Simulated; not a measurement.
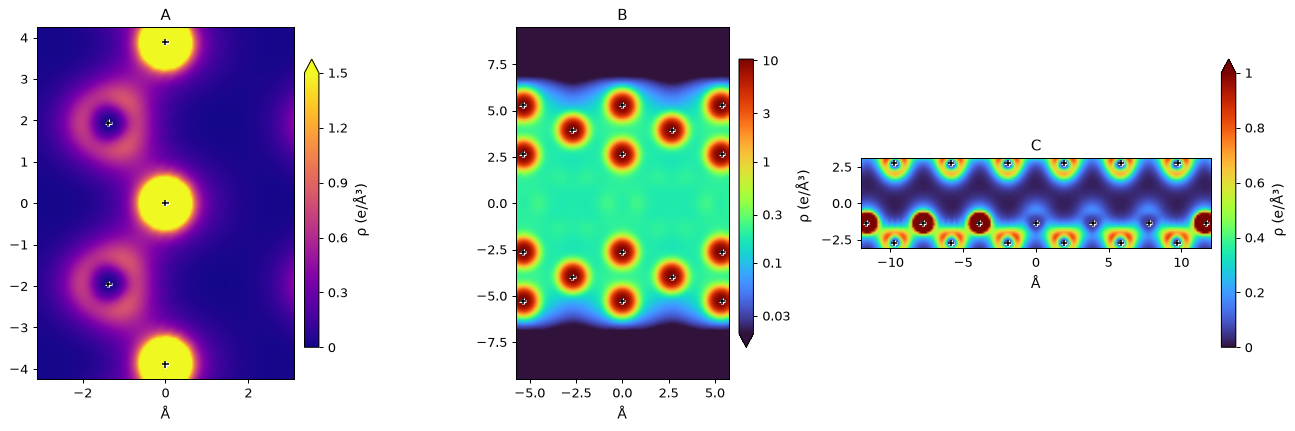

The valence pseudo-density of 3 systems, each on a plane through atoms (crosses mark nuclei in the plane).

Method: DFT PBE, scalar-relativistic, plane waves, PAW.

System 1: GaP, the (110) plane of the conventional cell. Space group F-43m.

```yaml
crystal:
  lattice:
    - [5.50507, 0.00000, 0.00000]
    - [0.00000, 0.00000, -5.50507]
    - [0.00000, 5.50507, 0.00000]
  atoms:
    - { symbol: Ga, position: [0.50000, 0.50000, 0.00000] }
    - { symbol: Ga, position: [0.00000, 0.50000, 0.50000] }
    - { symbol: Ga, position: [0.00000, 0.00000, 0.00000] }
    - { symbol: Ga, position: [0.50000, 0.00000, 0.50000] }
    - { symbol: P, position: [0.75000, 0.75000, 0.25000] }
    - { symbol: P, position: [0.25000, 0.75000, 0.75000] }
    - { symbol: P, position: [0.25000, 0.25000, 0.25000] }
    - { symbol: P, position: [0.75000, 0.25000, 0.75000] }
```

System 2: Ti (slab), the (11̄0) plane of the calculation cell, a cut from vacuum to vacuum. Not relaxed (largest force component 0.3 eV/Å); computed without spin polarisation.

```yaml
crystal:
  lattice:
    - [2.83217, 0.00000, 0.00000]
    - [0.00000, 4.57954, 0.00000]
    - [0.00000, 0.00000, 25.57599]
  atoms:
    - { symbol: Ti, position: [0.50000, 0.00000, 0.29324] }
    - { symbol: Ti, position: [0.00000, 0.50000, 0.34493] }
    - { symbol: Ti, position: [0.50000, 0.00000, 0.39662] }
    - { symbol: Ti, position: [0.50000, 0.50000, 0.44831] }
    - { symbol: Ti, position: [0.00000, 0.00000, 0.50000] }
    - { symbol: Ti, position: [0.50000, 0.50000, 0.55169] }
    - { symbol: Ti, position: [0.50000, 0.00000, 0.60338] }
    - { symbol: Ti, position: [0.00000, 0.50000, 0.65507] }
    - { symbol: Ti, position: [0.50000, 0.00000, 0.70676] }
```

System 3: AlGaP₂ (interface cell), the (110) plane of the calculation cell. 

```
CELL_PARAMETERS angstrom
3.89267 0.00000 0.00000
-1.94634 3.37116 0.00000
11.67805 -6.74232 19.07872
ATOMIC_POSITIONS crystal
P 0.94810 0.05190 0.02595
Ga 0.19753 0.80247 0.06790
P 0.94771 0.05229 0.19281
Ga 0.19780 0.80220 0.23444
P 0.94791 0.05209 0.35938
Ga 0.19766 0.80234 0.40117
P 0.94727 0.05273 0.52637
Al 0.19784 0.80216 0.56775
P 0.94771 0.05229 0.69281
Al 0.19763 0.80237 0.73452
P 0.94757 0.05243 0.85955
Al 0.19781 0.80219 0.90110
```

> Match each panel to its system.

Panel A is system 1, GaP: the plane holds Ga and P. Ga–P (2.38 Å): ρ at the midpoint is about 0.53 e/Å³. Panel B is system 2, Ti: the plane holds Ti. Ti–Ti (2.64 Å): ρ at the midpoint is about 0.23 e/Å³. Panel C is system 3, AlGaP₂: the plane holds P, Ga and Al. Al–P (2.38 Å): ρ at the midpoint is about 0.52 e/Å³.

Wall-clock times, where recorded: PBE single point (9 atoms), 75 s; PBE cell relaxation (12 atoms), 2.2 min. They ran on one thread of virtual AMD Turin (Zen 5). Launch command: `dft run input.yaml --threads 1 --pin off --max-ram 2560MiB --backend cpu --events-out ev --progress --plain --runs-dir out`. This isn't a like-for-like benchmark. The hosts were shared, so the times are rough. The program was a development build.
